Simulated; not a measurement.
# ZnO: single-point calculation (part 2 of 2)

ZnO (slab, 24 atoms in the cell); DFT PBE+D3(BJ), scalar-relativistic, plane waves, PAW, no spin polarisation; cutoff 420 eV, 3×3×1 k-mesh, Gaussian smearing of 0.05 eV. The structure derives from an entry of the Crystallography Open Database. It belongs to a series of runs on one base structure; here: the slab at its places in the relaxed adsorbed structure.

Geometry of the input (Å; fractional positions):
```
6.5095  0.0000  0.0000
0.0000  5.2564  0.0000
0.0000  0.0000  24.5769
Zn 0.5000  0.9984  0.3255
Zn 0.0000  0.9984  0.3255
O  0.5000  0.6195  0.3255
O  0.0000  0.6195  0.3255
Zn 0.7500  0.4984  0.3637
Zn 0.2500  0.4984  0.3637
O  0.7500  0.1195  0.3637
O  0.2500  0.1195  0.3637
Zn 0.7500  0.9984  0.4402
Zn 0.2500  0.9984  0.4402
O  0.7500  0.6195  0.4402
O  0.2500  0.6195  0.4402
Zn -0.0005  0.4998  0.4791
Zn 0.5006  0.4990  0.4771
O  0.0000  0.1211  0.4764
O  0.4999  0.1224  0.4756
Zn -0.0003  1.0049  0.5567
Zn 0.5007  1.0111  0.5551
O  -0.0000  0.6249  0.5570
O  0.5017  0.6320  0.5526
Zn 0.2556  0.4857  0.5868
Zn 0.7452  0.4950  0.5921
O  0.2502  0.1257  0.5877
O  0.7501  0.1364  0.5866
```

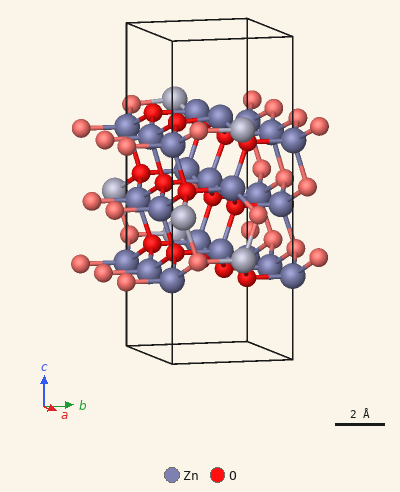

Fig. 1: The input geometry (ball-and-stick view of the cell of the calculation, with the vacuum cut short, seen slightly off an axis; neighbours outside the cell are drawn fainter). An atom can appear more than once, as a periodic image.

What the program printed, continued
```
  k-point 0: bands = ["-19.0561", "-18.7679", "-18.7092", "-18.4623", "-18.3959", "-18.1135", "-18.0711", "-18.0321", "-17.8502", "-17.7221", "-16.9614", "-16.7838", "-7.3097", "-7.2134", "-7.1660", "-7.0907", "-7.0577", "-7.0376", "-6.8797", "-6.8727", "-6.7396", "-6.7279", "-6.7000", "-6.6816", "-6.6411", "-6.6030", "-6.5787", "-6.5601", "-6.5388", "-6.5085", "-6.5050", "-6.4257", "-6.4015", "-6.3785", "-6.2912", "-6.2758", "-6.2347", "-6.2340", "-6.1704", "-6.1399", "-6.1336", "-6.1045", "-6.0495", "-6.0022", "-5.9872", "-5.9665", "-5.9290", "-5.8811", "-5.7789", "-5.7518", "-5.7291", "-5.6489", "-5.6228", "-5.5918", "-5.5533", "-5.5279", "-5.5076", "-5.4935", "-5.4641", "-5.4013", "-5.3747", "-5.3039", "-5.2954", "-5.2950", "-5.1873", "-5.1733", "-5.1639", "-5.1486", "-5.0926", "-4.9634", "-4.9468", "-4.9349", "-4.9215", "-4.8986", "-4.8485", "-4.7726", "-4.7467", "-4.5382", "-4.5376", "-4.2000", "-4.0267", "-4.0047", "-3.9232", "-3.7524", "-3.7066", "-3.6740", "-3.6597", "-3.2668", "-3.1789", "-3.1052", "-2.6228", "-2.6127", "-2.5613", "-2.4528", "-2.2074", "-1.9918", "-1.9547", "-1.8696", "-1.8022", "-1.7525", "-1.5879", "-1.4902", "-1.3927", "-1.2736", "-1.2610", "-1.0605", "-1.0346", "-0.6300", "-0.1738", "0.7410", "2.3229", "2.7704", "2.8411", "3.6914", "4.0775", "4.4857", "4.6641", "4.7370", "4.9329", "5.0712", "5.3530", "5.6219", "5.7370", "6.0277", "6.1752", "6.4912", "6.6300", "6.6704", "6.8298", "6.9385", "6.9968", "7.0662"]
  k-point 1: bands = ["-18.9773", "-18.7083", "-18.6897", "-18.4334", "-18.3593", "-18.2226", "-18.0887", "-18.0461", "-17.8917", "-17.7140", "-16.9839", "-16.7745", "-7.3898", "-7.2597", "-7.2354", "-7.2037", "-7.1802", "-7.1317", "-6.9232", "-6.8802", "-6.8779", "-6.8725", "-6.8495", "-6.8105", "-6.6974", "-6.6826", "-6.6684", "-6.6191", "-6.6052", "-6.5909", "-6.5099", "-6.4974", "-6.4554", "-6.3976", "-6.3715", "-6.3474", "-6.3283", "-6.3133", "-6.3076", "-6.2561", "-6.1884", "-6.1747", "-6.1358", "-6.0748", "-6.0342", "-6.0236", "-6.0097", "-5.9874", "-5.9543", "-5.8794", "-5.8198", "-5.7914", "-5.7670", "-5.6463", "-5.5519", "-5.5352", "-5.5134", "-5.4732", "-5.4211", "-5.3618", "-5.3495", "-5.3362", "-5.2325", "-5.2022", "-5.2000", "-5.1948", "-5.1596", "-5.1411", "-5.0979", "-4.9902", "-4.9157", "-4.9110", "-4.7798", "-4.7449", "-4.6193", "-4.5869", "-4.5362", "-4.3457", "-4.2450", "-4.2373", "-4.0171", "-3.8324", "-3.3566", "-3.2602", "-3.1848", "-2.9648", "-2.9275", "-2.8399", "-2.7668", "-2.7569", "-2.7313", "-2.4300", "-2.4141", "-2.3983", "-2.2091", "-2.1824", "-2.0773", "-1.9703", "-1.9425", "-1.8710", "-1.7495", "-1.7325", "-1.7175", "-1.3297", "-1.2631", "-1.2454", "-1.0542", "-0.7669", "1.0093", "1.3856", "2.7203", "2.9469", "3.0868", "3.6700", "4.0402", "4.3284", "4.4959", "4.5852", "4.7791", "4.9054", "5.0079", "5.3658", "5.4258", "5.5742", "5.7722", "6.0595", "6.0770", "6.2931", "6.6642", "6.7750", "6.9023", "7.1488"]
  k-point 2: bands = ["-18.9819", "-18.7911", "-18.6954", "-18.5439", "-18.3366", "-18.1937", "-18.0719", "-18.0053", "-17.8203", "-17.7559", "-16.9182", "-16.8291", "-7.2749", "-7.2331", "-7.1563", "-7.0349", "-6.9981", "-6.9365", "-6.9324", "-6.8810", "-6.8129", "-6.7580", "-6.7247", "-6.6976", "-6.6608", "-6.6289", "-6.6049", "-6.5289", "-6.5062", "-6.4967", "-6.4879", "-6.4542", "-6.4061", "-6.3198", "-6.2940", "-6.2768", "-6.2430", "-6.2411", "-6.2254", "-6.1788", "-6.1223", "-6.1103", "-6.0447", "-5.9684", "-5.9417", "-5.9185", "-5.8837", "-5.8772", "-5.8032", "-5.7473", "-5.6635", "-5.6474", "-5.6394", "-5.6234", "-5.5762", "-5.5394", "-5.4717", "-5.4315", "-5.4112", "-5.3626", "-5.3410", "-5.3143", "-5.2710", "-5.2342", "-5.2206", "-5.2134", "-5.1696", "-5.1299", "-5.1085", "-5.0532", "-5.0036", "-4.9748", "-4.9035", "-4.8890", "-4.8411", "-4.7650", "-4.7420", "-4.5753", "-4.4918", "-4.2141", "-4.1605", "-4.0165", "-3.7941", "-3.7218", "-3.5694", "-3.4783", "-3.3036", "-3.2376", "-3.1575", "-3.0522", "-2.9508", "-2.7419", "-2.6079", "-2.5202", "-2.1911", "-2.1245", "-2.0691", "-1.9589", "-1.8273", "-1.8072", "-1.6835", "-1.6109", "-1.5240", "-1.4792", "-1.3036", "-1.1858", "-1.1678", "-1.0187", "0.6920", "1.1228", "1.9389", "2.0820", "2.7266", "3.6362", "4.1440", "4.4982", "4.9870", "5.1628", "5.2527", "5.4299", "5.6401", "5.8660", "5.9396", "6.1764", "6.2986", "6.5323", "6.6286", "6.7638", "6.8435", "6.9443", "7.0025", "7.1064"]
  k-point 4: bands = ["-18.9185", "-18.7532", "-18.6416", "-18.5050", "-18.3037", "-18.1899", "-18.1563", "-18.0694", "-17.8492", "-17.7600", "-16.9330", "-16.8281", "-7.3031", "-7.2858", "-7.2348", "-7.1755", "-7.1409", "-7.0027", "-6.9875", "-6.9081", "-6.9038", "-6.8729", "-6.8387", "-6.8247", "-6.7899", "-6.6851", "-6.6833", "-6.6213", "-6.6039", "-6.5548", "-6.5364", "-6.4777", "-6.4612", "-6.4009", "-6.3951", "-6.3763", "-6.3585", "-6.3014", "-6.2895", "-6.2562", "-6.2164", "-6.1938", "-6.1771", "-6.1484", "-6.1118", "-6.0932", "-5.9852", "-5.9352", "-5.8911", "-5.8307", "-5.7776", "-5.7613", "-5.7234", "-5.6558", "-5.5312", "-5.5227", "-5.5174", "-5.4853", "-5.4562", "-5.4152", "-5.3612", "-5.3285", "-5.3094", "-5.2615", "-5.2432", "-5.1751", "-5.1694", "-5.1261", "-5.0626", "-5.0013", "-4.9697", "-4.9509", "-4.6419", "-4.5478", "-4.4628", "-4.3974", "-4.2170", "-4.1664", "-4.0914", "-4.0143", "-3.8715", "-3.7102", "-3.6058", "-3.5600", "-3.1164", "-3.0843", "-3.0500", "-2.9465", "-2.8459", "-2.8079", "-2.6231", "-2.5629", "-2.5265", "-2.4210", "-2.4092", "-2.2476", "-2.2100", "-2.0098", "-1.9391", "-1.9087", "-1.7736", "-1.7049", "-1.6886", "-1.6198", "-1.3919", "-1.2699", "-1.2027", "-1.0759", "1.3663", "1.6843", "2.2725", "2.4530", "3.1244", "3.8843", "4.2456", "4.5009", "4.7731", "5.0494", "5.1811", "5.2554", "5.3114", "5.4950", "5.6072", "5.8930", "6.0423", "6.0831", "6.2749", "6.4488", "6.5268", "6.7012", "6.8727", "7.0445"]
```

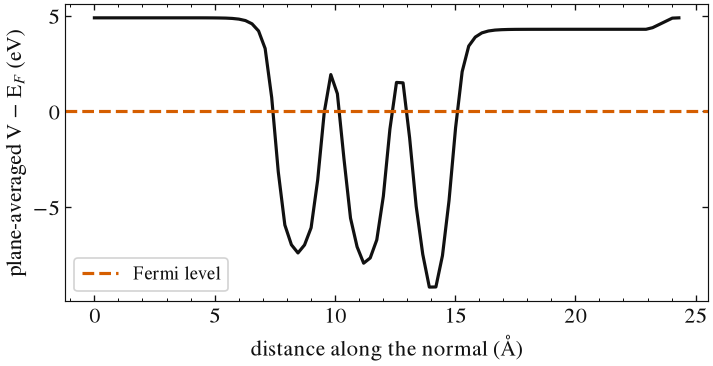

Fig. 2: Plane average of the electrostatic potential energy of an electron across the cell, from the Fermi level. The vacuum level lies 4.29 eV above the Fermi level on the upper side and 4.89 eV on the lower.

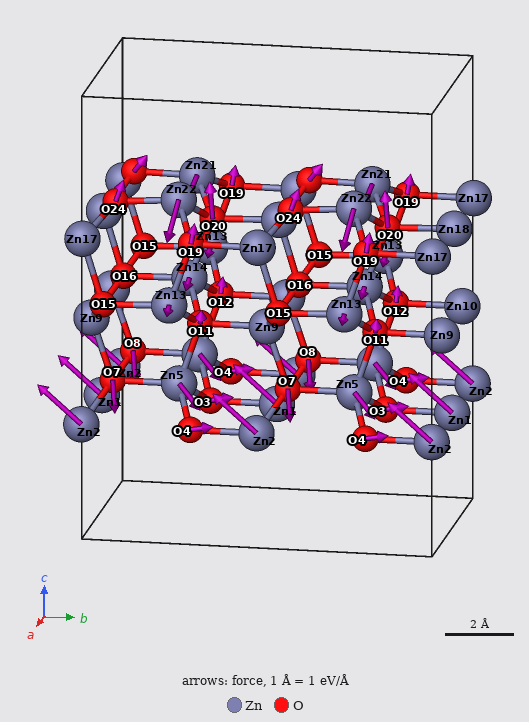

Fig. 3: Forces on the atoms as pink arrows (ball-and-stick view of the 1 × 2 repeat of the cell, with the vacuum cut short, seen slightly off an axis; atoms are numbered from 1 in the order of the input). The largest act on Zn1, Zn2 (1.76 eV/Å); Zn22 (1.36 eV/Å); O20 (1.17 eV/Å); O7, O8 (1.04 eV/Å), among others. The geometry is not a stationary point of this energy.

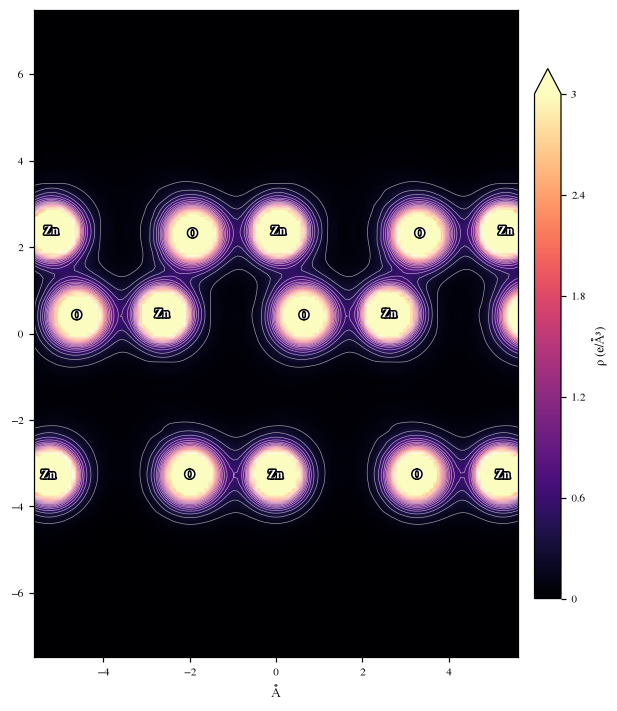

Fig. 4: Valence pseudo-density on the (100) plane of the calculation cell, a cut from vacuum to vacuum. The section cuts through Zn and O sites. Zn–O (1.98 Å): the density is about 0.59 e/Å³ at the midpoint. Zn–O (1.99 Å): ρ is about 0.61 e/Å³ halfway. Zn–O (2.04 Å): ρ at the midpoint is about 0.51 e/Å³. The density dies away to nearly zero in the vacuum. The plotted fields are those of the smooth pseudo-waves, so they aren't physical inside the PAW spheres.

The PBE+D3(BJ) single point behind this (24 atoms in its input) needed 10 s of wall time on 8 threads of Intel Xeon Platinum 8259CL (Skylake/Cascade Lake), with a peak memory of 2.6 GiB. The command was `dft run input.yaml --threads 8 --pin off --max-ram 20480MiB --backend cpu --events-out ev --progress --plain --runs-dir out`. The host was shared, so the time is rough. The program was a development build.
